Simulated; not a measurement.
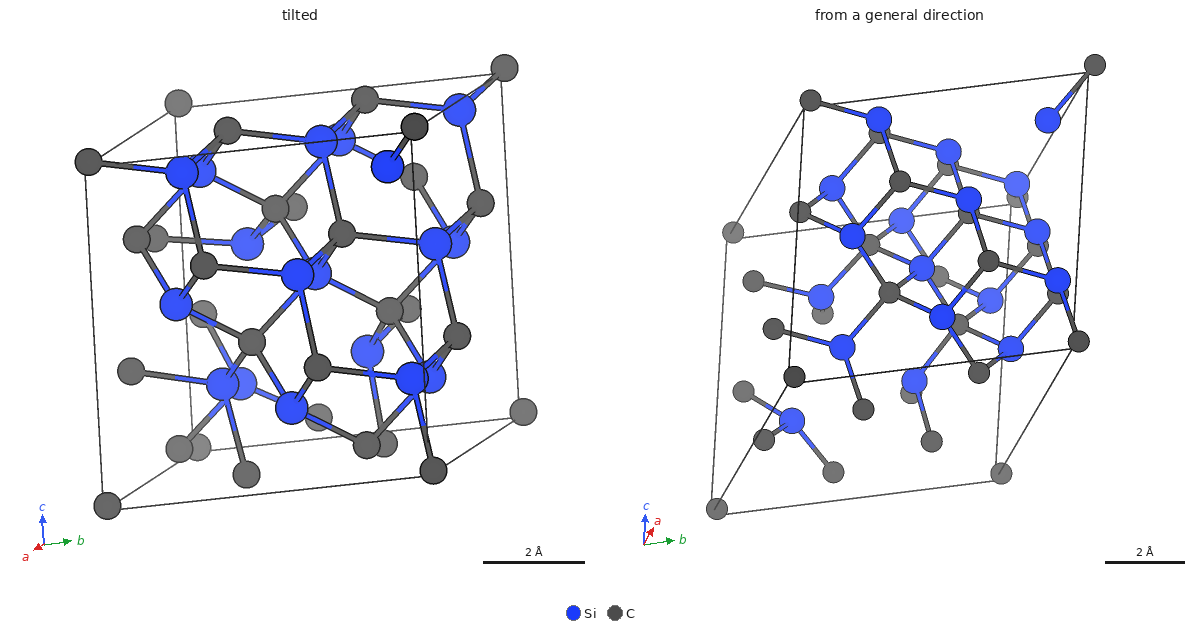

Shown here is a ball-and-stick view of the crystal, taken slightly off an axis and from a general direction. The supercell is outlined; an atom on or near a face, edge or corner is repeated at each equivalent position. The host is SiC, in a cell of 36 sites, and the cell carries a charge of +3.

**Which defect is modelled here, and what are its neighbours?**

A carbon vacancy. Around the empty site lie four Si at about 2.0 to 2.1 Å.

Setup: unnamed code, DFT PBE, scalar-relativistic, plane waves, PAW; a kinetic-energy cutoff of 420 eV, a 2×2×2 sampling of the Brillouin zone, Gaussian smearing of 0.01 eV, collinear spins.

**Does the defect carry a magnetic moment?**

No net moment in this solution; with an odd number of electrons that comes from partly filled bands.

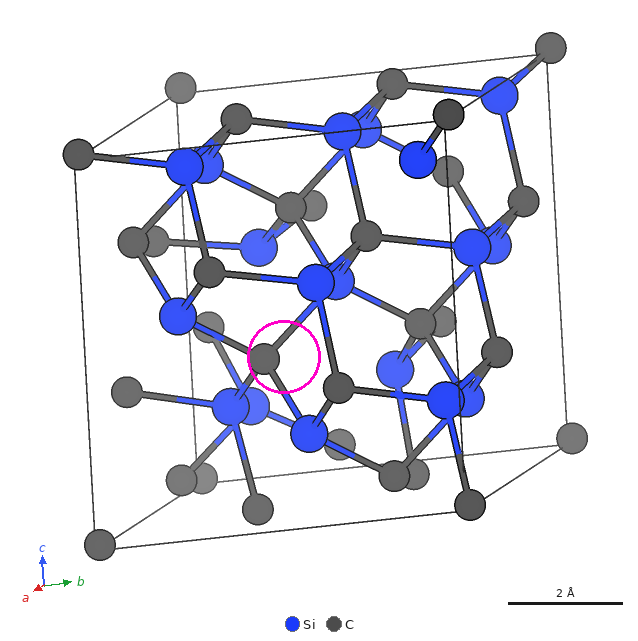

The same cell with a ring at the defect's site.

The atoms were relaxed in the host's cell with DFT PBE, scalar-relativistic, plane waves, PAW.

The PBE relaxation behind this (35 atoms in its input) took 40 s on 4 threads of Arm Neoverse V1, with a peak memory of 1.1 GiB. Command: `dft run input.yaml --threads 4 --pin off --max-ram 10240MiB --backend cpu --events-out ev --progress --plain --runs-dir out`. The machine was shared, and the program was a development build.
